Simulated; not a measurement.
## What a change does: single-point calculation on CuO

System: CuO (4 atoms in the cell).
Method of the first run: DFT LDA, scalar-relativistic, plane waves, PAW, spin-polarised.

The structure derives from a Materials Project entry. Text and figures count atoms from 1; the logs count them from 0 in places.

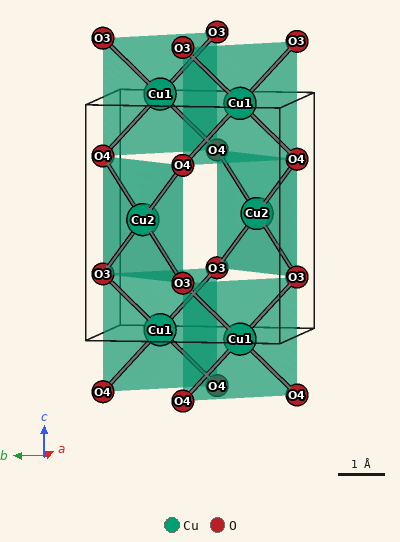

Figure 1. The input geometry (polyhedral view of the cell 2 times as large as that of the calculation, set on its symmetry axes, seen at an oblique angle; polyhedra are completed across the faces of the cell; atoms are numbered from 1 in the order of the input). An atom can appear more than once, as a periodic image.

Input file, the first run:
```yaml
crystal:
  lattice:
    - [1.990968, -2.15355, 0.0]
    - [1.990968, 2.15355, 0.0]
    - [0.0, 0.0, 5.155928]
  atoms:
    - { symbol: Cu, position: [0.0, 0.5, 0.0], spin: 0.69 }
    - { symbol: Cu, position: [0.5, 0.0, 0.5], spin: 0.69 }
    - { symbol: O, position: [0.5, 0.5, 0.25], spin: 0.36 }
    - { symbol: O, position: [0.5, 0.5, 0.75], spin: 0.36 }
basis:
  ecutwfc: 420
kpoints:
  mp_grid: { grid: [14, 14, 8] }
hamiltonian:
  xc: lda
scf:
  occupations: { method: gaussian, width: 0.1 }
output:
  forces: true
  stress: true
  eigenvalues: true
  populations: true
magnetization:
  spin_polarized: true
```

Launched with:
```bash
dft run input.yaml --threads 1 --pin off --max-ram 2560MiB --backend cpu --events-out ev --progress --plain --runs-dir out
```

Hardware: 1 thread of Intel Xeon (Granite Rapids), 32 GiB of memory available, shared host.

Output, shortened to warnings, some set-up lines, iterations and results (the first run):
```
WARN: the starting moments were not kept: the SCF closed with an absolute magnetisation of 2.2e-6 μB, where they sum to 2.1 μB in size (4 sites). That is at most 0.1 of that sum. Measured as dr2_m measures the in/out step, that magnetisation stands 3.6e-12 eV from none, at or under the dr2_threshold of 1.0e-7 eV: it is no larger than a step whose dr2_m would equal this threshold. The system may …
Basis set: ecut = 420 eV, 841 PW (Γ)
Symmetry: 8 space group operations
k-points: 285 of 1568
Initial density: superposition of atomic densities (chi_scale 0.1, normalization cell, long waves kept (reshape's long-wave potential 0.00 eV rms))
[...]
SCF iter   1: F=—  HF=-14218.853915 eV  |F-HF|=—  |Δ(HF+E_count)|=         —  Δρ=6.69e-2 (↑6.69e-2 ↓5.08e-2)  dr2=5.76e-1  dr2_m=1.03e0  M=0.621 μB ∫|m|=0.716 μB  β_m=0.30  …
SCF iter   2: F=—  HF=-14218.964392 eV  |F-HF|=—  |Δ(HF+E_count)|=   1.10e-1  Δρ=5.19e-2 (↑5.19e-2 ↓3.22e-2)  dr2=2.34e-1  dr2_m=5.54e-1  M=0.570 μB ∫|m|=0.656 μB  β_m=0.30  …
SCF iter   3: F=—  HF=-14219.098046 eV  |F-HF|=—  |Δ(HF+E_count)|=   1.34e-1  Δρ=3.67e-2 (↑3.67e-2 ↓2.41e-2)  dr2=8.26e-2  dr2_m=3.26e-1  M=0.511 μB ∫|m|=0.588 μB  β_m=0.30  …
SCF iter   4: F=—  HF=-14219.168749 eV  |F-HF|=—  |Δ(HF+E_count)|=   7.07e-2  Δρ=2.59e-2 (↑2.59e-2 ↓1.89e-2)  dr2=2.79e-2  dr2_m=1.98e-1  M=0.457 μB ∫|m|=0.526 μB  β_m=0.30  …
SCF iter   5: F=—  HF=-14219.176692 eV  |F-HF|=—  |Δ(HF+E_count)|=   7.94e-3  Δρ=1.94e-2 (↑1.94e-2 ↓1.67e-2)  dr2=5.51e-3  dr2_m=1.31e-1  M=0.404 μB ∫|m|=0.465 μB  β_m=0.30  …
[... 10 lines ...]
SCF iter  16: F=—  HF=-14219.207380 eV  |F-HF|=—  |Δ(HF+E_count)|=   8.80e-8  Δρ=4.10e-6 (↑3.46e-6 ↓4.10e-6)  dr2=1.65e-8  dr2_m=9.67e-10  M=0.000 μB ∫|m|=0.000 μB  β_m=0.85  …
SCF iter  17: F=—  HF=-14219.207380 eV  |F-HF|=—  |Δ(HF+E_count)|=   2.07e-9  Δρ=2.27e-6 (↑2.27e-6 ↓1.59e-6)  dr2=5.77e-9  dr2_m=7.35e-11  M=0.000 μB ∫|m|=0.000 μB  β_m=0.93  …
SCF iter  18: F=—  HF=-14219.207380 eV  |F-HF|=—  |Δ(HF+E_count)|=   1.07e-9  Δρ=2.10e-6 (↑1.58e-6 ↓2.10e-6)  dr2=4.36e-9  dr2_m=6.59e-11  M=-0.000 μB ∫|m|=0.000 μB  β_m=0.96 …
SCF iter  19: F=-14219.207380 eV  HF=-14219.207380 eV  |F-HF|=2.00e-11  |Δ(HF+E_count)|=  7.29e-10  Δρ=3.20e-7 (↑3.20e-7 ↓2.93e-7)  dr2=1.19e-10  dr2_m=1.08e-12  M=-0.000 μB …
SCF 1 converged in 19 iterations: F = -14219.207380 eV  dr2 = 1.19e-10
WARN: the starting moments were not kept: the SCF closed with an absolute magnetisation of 2.2e-6 μB, where they sum to 2.1 μB in size (4 sites). That is at most 0.1 of that sum. Measured as dr2_m measures the in/out step, that magnetisation stands 3.6e-12 eV from none, at or under the …
SCF converged after 19 iterations
Magnetization: -0.0000 μB (25.0000 up, 25.0000 down)
Absolute magnetization: 0.0000 μB (∫|ρ↑−ρ↓|, with the PAW one-centre terms)
Spin contamination: 0.0000 ħ² per cell (⟨S²⟩ above its minimum at these occupations)
Per-site moments (μB) at R_I (Å): [(-6.686786174154869e-7, 0.8053693978757361), (-6.686786173764965e-7, 0.8053693978757362), (-3.5795174427492723e-7, 0.8053693978757362), (-3.5795174432167794e-7, 0.8053693978757361)]
Free energy (F): -14219.207380 eV
Harris-Foulkes:  -14219.207380 eV  (|F-HF|=2.00e-11)
Internal energy: -14219.194276 eV  (E = F + TS)
E sigma→0 (E₀):  -14219.200828 eV
Entropy (-TS):   -0.013104 eV (-3.276 meV/atom)
Fermi energy:    10.437929 eV
--- Per-component energies (eV) ---
  E_band       = -938.936979
  E_kinetic    = 939.097813
  E_local      = -10140.897474  (includes V_loc(G=0)·N_el)
  E_nonlocal   = 887.134779
  E_hartree    = 4377.810481
  E_xc         = -319.458878
[...]
```

The second run used a changed input.

The two runs side by side:

```csv
quantity,the first run,the second run
outcome,converged,converged
free energy per atom (eV),−3554.8018,−3595.6403
"energy per atom, smearing taken to zero (eV)",−3554.8002,−3595.6387
gap on the mesh (eV),0.00,0.00
net moment of the cell (μB),0.00,0.00
absolute moment of the cell (μB),0.00,0.00
pressure (GPa),−12.22,1.41
largest force (eV/Å),0.000,0.000
SCF iterations,19,20
irreducible k-points,285,285
plane waves at Γ,841,841
wall time (shared host),36 s,36 s
```

What was changed in the input?

The change (lines with − go, lines with + come):
```diff
-  xc: lda
+  xc: pbe
```

The total energies belong to different methods, so their difference says nothing on which is more stable or more accurate. The pressure goes from −12.22 to 1.41 GPa. The functional changes from LDA to PBE. Along LDA, PBEsol, PBE and RPBE the binding weakens and the preferred volume grows, so the same cell is under more pressure with the later ones. The SCF takes 20 iterations against 19.

Output, shortened to warnings, some set-up lines, iterations and results (the second run):
```
WARN: the starting moments were not kept: the SCF closed with an absolute magnetisation of 2.4e-5 μB, where they sum to 2.1 μB in size (4 sites). That is at most 0.1 of that sum. Measured as dr2_m measures the in/out step, that magnetisation stands 3.9e-10 eV from none, at or under the dr2_threshold of 1.0e-7 eV: it is no larger than a step whose dr2_m would equal this threshold. The system may …
Basis set: ecut = 420 eV, 841 PW (Γ), exchange–correlation on 40×40×72 points (8 copies of the dense FFT grid, shifted against one another)
Symmetry: 8 space group operations
k-points: 285 of 1568
Initial density: superposition of atomic densities (chi_scale 0.1, normalization cell, long waves kept (reshape's long-wave potential 0.00 eV rms))
[...]
SCF iter   1: F=—  HF=-14382.081599 eV  |F-HF|=—  |Δ(HF+E_count)|=         —  Δρ=5.66e-2 (↑5.66e-2 ↓5.34e-2)  dr2=2.96e-1  dr2_m=9.60e-1  M=0.665 μB ∫|m|=0.756 μB  β_m=0.30  …
SCF iter   2: F=—  HF=-14382.270034 eV  |F-HF|=—  |Δ(HF+E_count)|=   1.88e-1  Δρ=4.67e-2 (↑4.67e-2 ↓3.32e-2)  dr2=1.84e-1  dr2_m=4.97e-1  M=0.627 μB ∫|m|=0.711 μB  β_m=0.30  …
SCF iter   3: F=—  HF=-14382.396141 eV  |F-HF|=—  |Δ(HF+E_count)|=   1.26e-1  Δρ=3.59e-2 (↑3.59e-2 ↓2.49e-2)  dr2=1.12e-1  dr2_m=2.93e-1  M=0.570 μB ∫|m|=0.646 μB  β_m=0.30  …
SCF iter   4: F=—  HF=-14382.524497 eV  |F-HF|=—  |Δ(HF+E_count)|=   1.28e-1  Δρ=2.35e-2 (↑2.35e-2 ↓1.74e-2)  dr2=2.80e-2  dr2_m=1.65e-1  M=0.531 μB ∫|m|=0.602 μB  β_m=0.30  …
SCF iter   5: F=—  HF=-14382.530400 eV  |F-HF|=—  |Δ(HF+E_count)|=   5.90e-3  Δρ=1.79e-2 (↑1.79e-2 ↓1.53e-2)  dr2=5.47e-3  dr2_m=1.10e-1  M=0.481 μB ∫|m|=0.545 μB  β_m=0.30  …
[... 11 lines ...]
SCF iter  17: F=—  HF=-14382.561224 eV  |F-HF|=—  |Δ(HF+E_count)|=   4.98e-7  Δρ=2.13e-5 (↑2.13e-5 ↓1.05e-5)  dr2=2.80e-7  dr2_m=2.53e-8  M=0.001 μB ∫|m|=0.001 μB  β_m=0.92  …
SCF iter  18: F=—  HF=-14382.561224 eV  |F-HF|=—  |Δ(HF+E_count)|=   1.06e-7  Δρ=9.47e-6 (↑6.02e-6 ↓9.47e-6)  dr2=7.94e-8  dr2_m=6.67e-9  M=-0.001 μB ∫|m|=0.001 μB  β_m=0.96  …
SCF iter  19: F=—  HF=-14382.561224 eV  |F-HF|=—  |Δ(HF+E_count)|=   1.52e-8  Δρ=3.99e-6 (↑3.99e-6 ↓2.65e-6)  dr2=3.60e-9  dr2_m=3.67e-9  M=-0.000 μB ∫|m|=0.000 μB  β_m=0.98  …
SCF iter  20: F=-14382.561224 eV  HF=-14382.561224 eV  |F-HF|=1.38e-10  |Δ(HF+E_count)|=   9.57e-9  Δρ=4.02e-7 (↑3.44e-7 ↓4.02e-7)  dr2=1.30e-10  dr2_m=3.05e-11  M=0.000 μB …
SCF 1 converged in 20 iterations: F = -14382.561224 eV  dr2 = 1.30e-10
WARN: the starting moments were not kept: the SCF closed with an absolute magnetisation of 2.4e-5 μB, where they sum to 2.1 μB in size (4 sites). That is at most 0.1 of that sum. Measured as dr2_m measures the in/out step, that magnetisation stands 3.9e-10 eV from none, at or under the …
SCF converged after 20 iterations
Magnetization: 0.0000 μB (25.0000 up, 25.0000 down)
Absolute magnetization: 0.0000 μB (∫|ρ↑−ρ↓|, with the PAW one-centre terms)
Spin contamination: 0.0000 ħ² per cell (⟨S²⟩ above its minimum at these occupations)
Per-site moments (μB) at R_I (Å): [(6.706970821569319e-6, 0.8053693978757361), (6.7069708213151795e-6, 0.8053693978757362), (4.056489963064623e-6, 0.8053693978757362), (4.0564899631911814e-6, 0.8053693978757361)]
Free energy (F): -14382.561224 eV
Harris-Foulkes:  -14382.561224 eV  (|F-HF|=1.38e-10)
Internal energy: -14382.548126 eV  (E = F + TS)
E sigma→0 (E₀):  -14382.554675 eV
Entropy (-TS):   -0.013097 eV (-3.274 meV/atom)
Fermi energy:    10.918719 eV
--- Per-component energies (eV) ---
  E_band       = -924.958027
  E_kinetic    = 941.550852
  E_local      = -10139.801027  (includes V_loc(G=0)·N_el)
  E_nonlocal   = 876.039685
  E_hartree    = 4389.398749
  E_xc         = -323.462319
  E_vxc        = -415.157633  (∫ρ·V_xc dr)
[...]
```

For both runs: Warnings: starting moments were lost or changed. For the first run: The cell is under a tension of 12.2 GPa at this level, so it is not at its volume of zero pressure.
